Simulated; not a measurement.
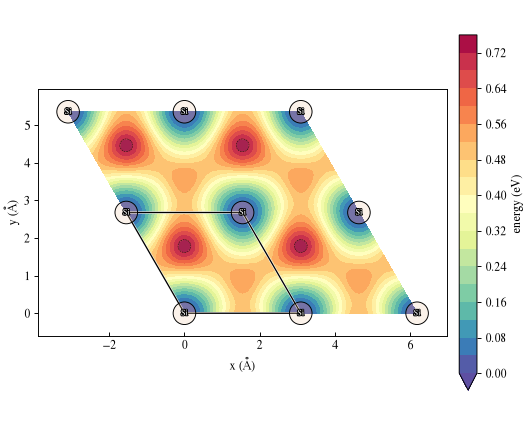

Si on a SiC(001) slab cut from the P6_3mc phase, its upper half relaxed before the scan (8 atoms of substrate and one adsorbate in a 1 × 1 cell). Si is moved over the surface cell; relaxed at each place: the height of the adsorbate's atoms; substrate rigid; the origin of the map has the adsorbate above Si8. Places are given modulo a cell vector. The map is drawn in real space over the plane of the surface. Grid: 6 × 6 points; 10 points were computed and 26 follow by symmetry. All energies are given in eV relative to the lowest grid point. With one adsorbate in each 1 × 1 cell, its nearest image is 3.1 Å away, so neighbouring adsorbates interact. Level of theory: DFT PBE, scalar-relativistic, plane waves, PAW. Settings: cutoff 420 eV, k-mesh 9×9×1, gaussian smearing 0.05 eV, spin-polarised.

Drawn: filled contours, labelled circles for the atoms of the top layer and small ones for the second layer, the outline of one cell of the 2 × 2 shown. Between grid points the surface is interpolated.

The lowest grid point is at the top site over a surface Si atom, (0/6, 0/6) of the cell vectors. It is the only kind of minimum in the scanned range. The highest grid point, a threefold hollow over a second-layer C atom, (2/6, 4/6) of the cell vectors, lies 0.737 eV above the lowest. On the interpolated surface the easiest way out of the lowest well to its copy in the next cell or period passes a barrier of about 0.5 eV. At the lowest point the adsorbate has 1 Si at 2.44 Å as nearest neighbours, at the highest 1 C at 2.82 Å and 3 Si at 2.87 Å. Its relaxed height above the top atom is 2.44 Å at the lowest and 2.25 Å at the highest point.

Si is replaced by Cl; all else is set up alike.

How does the landscape change?

The lowest place stays at the top site over a surface Si atom, (0/6, 0/6) of the cell vectors. The span from the lowest to the highest grid point grows from 0.737 to 1.774 eV. The easiest pass out of the lowest well goes from about 0.5 to about 0.73 eV on the interpolated surfaces. In the new map: at the lowest point the adsorbate has 1 Si at 2.05 Å as nearest neighbours, at the highest 1 C at 2.64 Å. Its relaxed height above the top atom is 2.05 Å at the lowest and 2.07 Å at the highest point.

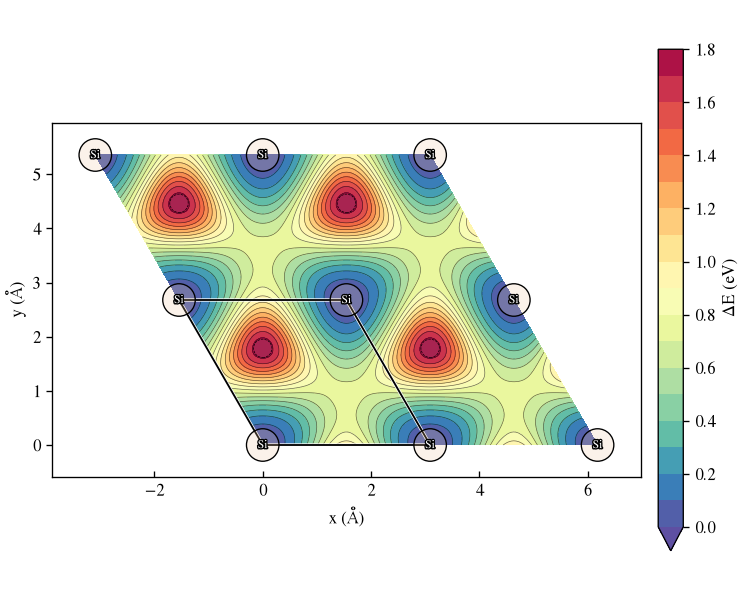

The map after the change, on a colour scale of its own. The picture shows filled contours, labelled circles for the atoms of the top layer and small ones for the second layer, the outline of one cell of the 2 × 2 shown. Between grid points the surface is interpolated.

PAW datasets: the set soft_1.

Run times: of two timed runs behind this (inputs of 9 atoms), the shorter needed 19 min of wall time and the longer 33 min, on one thread of Intel Xeon 6975P-C (Granite Rapids) or Intel Xeon Platinum 8259CL (Skylake/Cascade Lake). Launch command: `dft run input.yaml --threads 1 --pin off --max-ram 3072MiB --backend cpu --events-out ev --progress --plain --runs-dir out`. The hosts were shared with other jobs. The program was a development build.
